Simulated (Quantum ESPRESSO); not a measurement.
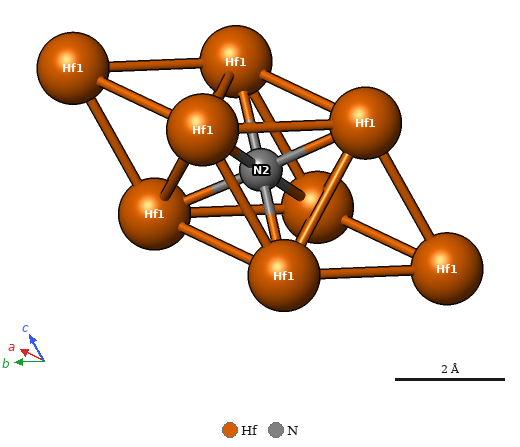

The structure (ball-and-stick view of the cell of the calculation, seen at an oblique angle; atoms are numbered from 1 in the order of the input).

**Electronic-structure run, with input and output: HfN**

HfN (2 atoms in the cell), computed with Kohn-Sham DFT of a periodic cell, AM05, spin-orbit coupling, PseudoDojo 0.4 FR PBEsol standard, no spin polarisation (Quantum ESPRESSO 7.5).

The structure derives from an entry of the Crystallography Open Database.

The program's output
```
This program is part of the open-source Quantum ESPRESSO suite
     for quantum simulation of materials; please cite
         "P. Giannozzi et al., J. Phys.:Condens. Matter 21 395502 (2009);
         "P. Giannozzi et al., J. Phys.:Condens. Matter 29 465901 (2017);
         "P. Giannozzi et al., J. Chem. Phys. 152 154105 (2020);
          URL
     in publications or presentations arising from this work. More details at

     IMPORTANT: XC functional enforced from input :
     Exchange-correlation= XC-000I-000I-120L-135L-000I-000I
                           (   0   0 120 135   0   0   0)
     Any further DFT definition will be discarded
     Please, verify this is what you really want

     G-vector sticks info
     --------------------
     sticks:   dense  smooth     PW     G-vecs:    dense   smooth      PW
     Sum         847     847    253                16145    16145    2733

     Using Slab Decomposition

     bravais-lattice index     =            0
     lattice parameter (alat)  =       6.0291  a.u.
     unit-cell volume          =     154.9687 (a.u.)^3
     number of atoms/cell      =            2
     number of atomic types    =            2
     number of electrons       =        17.00
     number of Kohn-Sham states=           30
     kinetic-energy cutoff     =      84.0000  Ry
     charge density cutoff     =     336.0000  Ry
     scf convergence threshold =      4.0E-10
     mixing beta               =       0.5000
     number of iterations used =            8  plain     mixing
     Exchange-correlation= XC-000I-000I-120L-135L-000I-000I
                           (   0   0 120 135   0   0   0)
     Non magnetic calculation with spin-orbit

     celldm(1)=   6.029107  celldm(2)=   0.000000  celldm(3)=   0.000000
     celldm(4)=   0.000000  celldm(5)=   0.000000  celldm(6)=   0.000000

     crystal axes: (cart. coord. in units of alat)
               a(1) = (   0.000000   0.707107   0.707107 )
               a(2) = (   0.707107   0.000000   0.707107 )
               a(3) = (   0.707107   0.707107   0.000000 )

     reciprocal axes: (cart. coord. in units 2 pi/alat)
               b(1) = ( -0.707107  0.707107  0.707107 )
               b(2) = (  0.707107 -0.707107  0.707107 )
               b(3) = (  0.707107  0.707107 -0.707107 )

     PseudoPot. # 1 for Hf read from file:
     Hf.upf
     Pseudo is Norm-conserving + core correction, Zval = 12.0
     Generated using ONCVPSP code by D. R. Hamann
     Using radial grid of 1696 points, 14 beta functions with:
                l(1) =   0
                l(2) =   0
                l(3) =   1
                l(4) =   1
                l(5) =   1
                l(6) =   1
                l(7) =   2
                l(8) =   2
                l(9) =   2
               l(10) =   2
               l(11) =   3
               l(12) =   3
               l(13) =   3
               l(14) =   3

     PseudoPot. # 2 for N  read from file:
     N.upf
     Pseudo is Norm-conserving + core correction, Zval =  5.0
     Generated using ONCVPSP code by D. R. Hamann
     Using radial grid of 1070 points,  6 beta functions with:
                l(1) =   0
                l(2) =   0
                l(3) =   1
                l(4) =   1
                l(5) =   1
                l(6) =   1

     atomic species   valence    mass     pseudopotential
     Hf               12.00   178.49000     Hf( 1.00)
     N                 5.00    14.00700     N ( 1.00)

     No symmetry found

   Cartesian axes

     site n.     atom                  positions (alat units)
         1        Hf     tau(   1) = (   0.0045276  -0.0013534   0.0007771  )
         2        N      tau(   2) = (   0.7057371   0.6992537   0.7065192  )

     number of k points=   112  Fermi-Dirac smearing, width (Ry)=  0.0037

     Number of k-points >= 100: set verbosity='high' to print them.

     Dense  grid:    16145 G-vectors     FFT dimensions: (  36,  36,  36)

     WARNING: libxc functional with ID  120 depends
      on external parameters: check the user_guide of
      QE if you need to modify them or to check their
      default values.

     WARNING: libxc functional with ID  135 depends
      on external parameters: check the user_guide of
      QE if you need to modify them or to check their
      default values.

     Initial potential from superposition of free atoms

     starting charge      16.9983, renormalised to      17.0000
     Starting wfcs are   28 randomized atomic wfcs +    2 random wfcs

     Self-consistent Calculation

     iteration #  1     ecut=    84.00 Ry     beta= 0.50
     Davidson diagonalization with overlap
     ethr =  1.00E-02,  avg # of iterations =  4.6

     total energy              =    -133.63059416 Ry
     estimated scf accuracy    <       0.47940244 Ry

     iteration #  2     ecut=    84.00 Ry     beta= 0.50
     Davidson diagonalization with overlap
     ethr =  2.82E-03,  avg # of iterations =  2.0

     total energy              =    -133.77546603 Ry
     estimated scf accuracy    <       0.21639755 Ry

     iteration #  3     ecut=    84.00 Ry     beta= 0.50
     Davidson diagonalization with overlap
     ethr =  1.27E-03,  avg # of iterations =  1.2

     total energy              =    -133.81355841 Ry
     estimated scf accuracy    <       0.00305016 Ry

     iteration #  4     ecut=    84.00 Ry     beta= 0.50
     Davidson diagonalization with overlap
     ethr =  1.79E-05,  avg # of iterations =  3.8

     total energy              =    -133.81411809 Ry
     estimated scf accuracy    <       0.00246526 Ry

     iteration #  5     ecut=    84.00 Ry     beta= 0.50
     Davidson diagonalization with overlap
     ethr =  1.45E-05,  avg # of iterations =  1.0

     total energy              =    -133.81407606 Ry
     estimated scf accuracy    <       0.00027190 Ry

     iteration #  6     ecut=    84.00 Ry     beta= 0.50
     Davidson diagonalization with overlap
     ethr =  1.60E-06,  avg # of iterations =  3.2

     total energy              =    -133.81409537 Ry
     estimated scf accuracy    <       0.00002030 Ry

     iteration #  7     ecut=    84.00 Ry     beta= 0.50
     Davidson diagonalization with overlap
     ethr =  1.19E-07,  avg # of iterations =  2.0

     total energy              =    -133.81409539 Ry
     estimated scf accuracy    <       0.00000359 Ry

     iteration #  8     ecut=    84.00 Ry     beta= 0.50
     Davidson diagonalization with overlap
     ethr =  2.11E-08,  avg # of iterations =  2.0

     total energy              =    -133.81409578 Ry
     estimated scf accuracy    <       0.00000007 Ry

     iteration #  9     ecut=    84.00 Ry     beta= 0.50
     Davidson diagonalization with overlap
     ethr =  4.09E-10,  avg # of iterations =  3.1

     total energy              =    -133.81409582 Ry
     estimated scf accuracy    <          3.6E-09 Ry

     iteration # 10     ecut=    84.00 Ry     beta= 0.50
     Davidson diagonalization with overlap
     ethr =  2.12E-11,  avg # of iterations =  2.0

     total energy              =    -133.81409582 Ry
     estimated scf accuracy    <          6.4E-10 Ry

     iteration # 11     ecut=    84.00 Ry     beta= 0.50
     Davidson diagonalization with overlap
     ethr =  3.76E-12,  avg # of iterations =  2.0

     End of self-consistent calculation

     Number of k-points >= 100: set verbosity='high' to print the bands.

     the Fermi energy is    18.7732 ev

!    total energy              =    -133.81409582 Ry
     estimated scf accuracy    <          1.6E-10 Ry
     smearing contrib. (-TS)   =      -0.00015891 Ry
     internal energy E=F+TS    =    -133.81393691 Ry

     The total energy is F=E-TS. E is the sum of the following terms:
     one-electron contribution =      -6.64257255 Ry
     hartree contribution      =      13.52823464 Ry
     xc contribution           =     -34.49237349 Ry
     ewald contribution        =    -106.20722551 Ry

     convergence has been achieved in  11 iterations

     Forces acting on atoms (cartesian axes, Ry/au):

     atom    1 type  1   force =    -0.00865883   -0.00954838   -0.00199876
     atom    2 type  2   force =     0.00865883    0.00954838    0.00199876

     Total force =     0.018447     Total SCF correction =     0.000000

     Computing stress (Cartesian axis) and pressure

          total   stress  (Ry/bohr**3)                   (kbar)     P=      -35.59
  -0.00023945   0.00000153   0.00000033          -35.22        0.23        0.05
   0.00000153  -0.00023727   0.00000036            0.23      -34.90        0.05
   0.00000033   0.00000036  -0.00024901            0.05        0.05      -36.63

=------------------------------------------------------------------------------=
   JOB DONE.
=------------------------------------------------------------------------------=
```

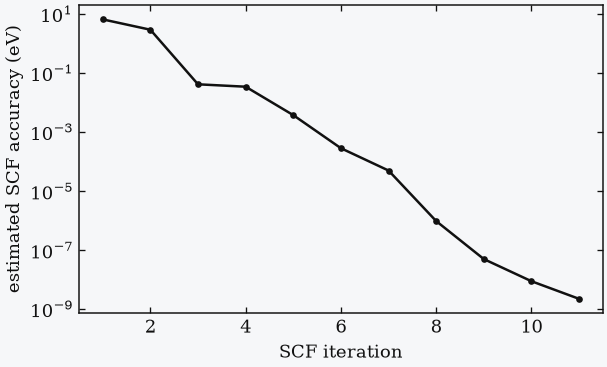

Convergence of the self-consistent field: estimated SCF accuracy against the iteration. The field takes 11 iterations in all.

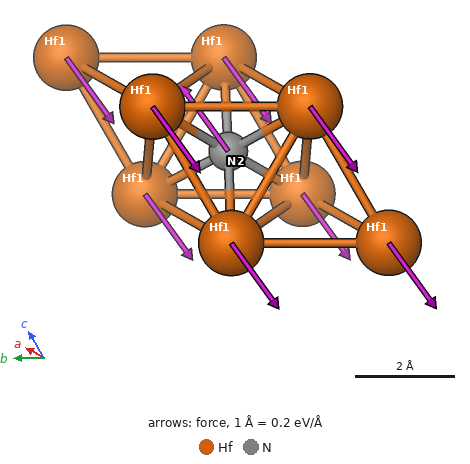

Forces on the atoms as pink arrows (ball-and-stick view of the cell of the calculation, seen at an oblique angle; atoms are numbered from 1 in the order of the input). The largest act on Hf1 (0.34 eV/Å); N2 (0.34 eV/Å). The geometry is not a stationary point of this energy.

This output came from the following input.

Input file
```
&CONTROL
  calculation = 'scf'
  prefix = 'pwscf'
  outdir = './tmp'
  pseudo_dir = './pseudo'
  tprnfor = .true.
  tstress = .true.
  disk_io = 'low'
/
&SYSTEM
  ibrav = 0
  nat = 2
  ntyp = 2
  ecutwfc = 84
  nbnd = 30
  input_dft = 'XC-000I-000I-120L-135L-000I-000I'
  occupations = 'smearing'
  smearing = 'fd'
  degauss = 0.00367493
  noncolin = .true.
  lspinorb = .true.
/
&ELECTRONS
  conv_thr = 4d-10
  electron_maxstep = 120
  mixing_beta = 0.5
/
ATOMIC_SPECIES
Hf   178.4900 Hf.upf
N     14.0070 N.upf
CELL_PARAMETERS angstrom
   0.0000000000    2.2560000000    2.2560000000
   2.2560000000    0.0000000000    2.2560000000
   2.2560000000    2.2560000000    0.0000000000
ATOMIC_POSITIONS angstrom
Hf     0.0144451680   -0.0043179840    0.0024793440
N      2.2516301280    2.2309448640    2.2541252640
K_POINTS automatic
6 6 6 0 0 0
```

File bands.in
```
&CONTROL
  calculation = 'bands'
  prefix = 'pwscf'
  outdir = './tmp'
  pseudo_dir = './pseudo'
  disk_io = 'low'
  verbosity = 'high'
/
&SYSTEM
  ibrav = 0
  nat = 2
  ntyp = 2
  ecutwfc = 84
  nbnd = 30
  input_dft = 'XC-000I-000I-120L-135L-000I-000I'
  occupations = 'smearing'
  smearing = 'fd'
  degauss = 0.00367493
  noncolin = .true.
  lspinorb = .true.
/
&ELECTRONS
  conv_thr = 1d-08
  electron_maxstep = 120
  mixing_beta = 0.5
  diago_full_acc = .true.
/
ATOMIC_SPECIES
Hf   178.4900 Hf.upf
N     14.0070 N.upf
CELL_PARAMETERS angstrom
   0.0000000000    2.2560000000    2.2560000000
   2.2560000000    0.0000000000    2.2560000000
   2.2560000000    2.2560000000    0.0000000000
ATOMIC_POSITIONS angstrom
Hf     0.0144451680   -0.0043179840    0.0024793440
N      2.2516301280    2.2309448640    2.2541252640
K_POINTS crystal
60
 0.0000000000  0.0000000000  0.0000000000 1
 0.0625000000  0.0000000000  0.0625000000 1
 0.1250000000  0.0000000000  0.1250000000 1
 0.1875000000  0.0000000000  0.1875000000 1
 0.2500000000  0.0000000000  0.2500000000 1
 0.3125000000  0.0000000000  0.3125000000 1
 0.3750000000  0.0000000000  0.3750000000 1
 0.4375000000  0.0000000000  0.4375000000 1
 0.5000000000  0.0000000000  0.5000000000 1
 0.5000000000  0.0625000000  0.5625000000 1
 0.5000000000  0.1250000000  0.6250000000 1
 0.5000000000  0.1875000000  0.6875000000 1
 0.5000000000  0.2500000000  0.7500000000 1
 0.4375000000  0.3125000000  0.7500000000 1
 0.3750000000  0.3750000000  0.7500000000 1
 0.3375000000  0.3375000000  0.6750000000 1
 0.3000000000  0.3000000000  0.6000000000 1
 0.2625000000  0.2625000000  0.5250000000 1
 0.2250000000  0.2250000000  0.4500000000 1
 0.1875000000  0.1875000000  0.3750000000 1
 0.1500000000  0.1500000000  0.3000000000 1
 0.1125000000  0.1125000000  0.2250000000 1
 0.0750000000  0.0750000000  0.1500000000 1
 0.0375000000  0.0375000000  0.0750000000 1
 0.0000000000  0.0000000000  0.0000000000 1
 0.0625000000  0.0625000000  0.0625000000 1
 0.1250000000  0.1250000000  0.1250000000 1
 0.1875000000  0.1875000000  0.1875000000 1
 0.2500000000  0.2500000000  0.2500000000 1
 0.3125000000  0.3125000000  0.3125000000 1
 0.3750000000  0.3750000000  0.3750000000 1
 0.4375000000  0.4375000000  0.4375000000 1
 0.5000000000  0.5000000000  0.5000000000 1
 0.5250000000  0.4500000000  0.5250000000 1
 0.5500000000  0.4000000000  0.5500000000 1
 0.5750000000  0.3500000000  0.5750000000 1
 0.6000000000  0.3000000000  0.6000000000 1
 0.6250000000  0.2500000000  0.6250000000 1
 0.5833333333  0.2500000000  0.6666666667 1
 0.5416666667  0.2500000000  0.7083333333 1
 0.5000000000  0.2500000000  0.7500000000 1
 0.5000000000  0.2857142857  0.7142857143 1
 0.5000000000  0.3214285714  0.6785714286 1
 0.5000000000  0.3571428571  0.6428571429 1
 0.5000000000  0.3928571429  0.6071428571 1
 0.5000000000  0.4285714286  0.5714285714 1
 0.5000000000  0.4642857143  0.5357142857 1
 0.5000000000  0.5000000000  0.5000000000 1
 0.4821428571  0.4821428571  0.5357142857 1
 0.4642857143  0.4642857143  0.5714285714 1
 0.4464285714  0.4464285714  0.6071428571 1
 0.4285714286  0.4285714286  0.6428571429 1
 0.4107142857  0.4107142857  0.6785714286 1
 0.3928571429  0.3928571429  0.7142857143 1
 0.3750000000  0.3750000000  0.7500000000 1
 0.6250000000  0.2500000000  0.6250000000 1
 0.5937500000  0.1875000000  0.5937500000 1
 0.5625000000  0.1250000000  0.5625000000 1
 0.5312500000  0.0625000000  0.5312500000 1
 0.5000000000  0.0000000000  0.5000000000 1
```

Run as:
```bash
OMP_NUM_THREADS=1 pw.x -in pw.in > pw.out
OMP_NUM_THREADS=1 pw.x -in bands.in > bands.out
```

Key numbers

```csv
quantity,value
outcome,converged
space group (tolerance 0.01 Å),Imm2 (44)
electrons treated,17
free energy,−1820.6335 eV
Fermi energy of the self-consistent step,18.773 eV
gap on the k-point mesh,none (metallic)
pressure,−3.56 GPa
largest force (length of the vector),0.335 eV/Å
hardware,"1 thread of Intel Xeon @ 2.60GHz (Ice Lake), 24 GiB of memory available, shared host"
wall time,4.3 min
peak memory,0.29 GiB
```

Further notes kept with the run: potentials made for another functional. Points of doubt noted for this run: coarse mesh; potentials made for another functional. The cell holds an odd number of electrons but the run has no spin polarisation.
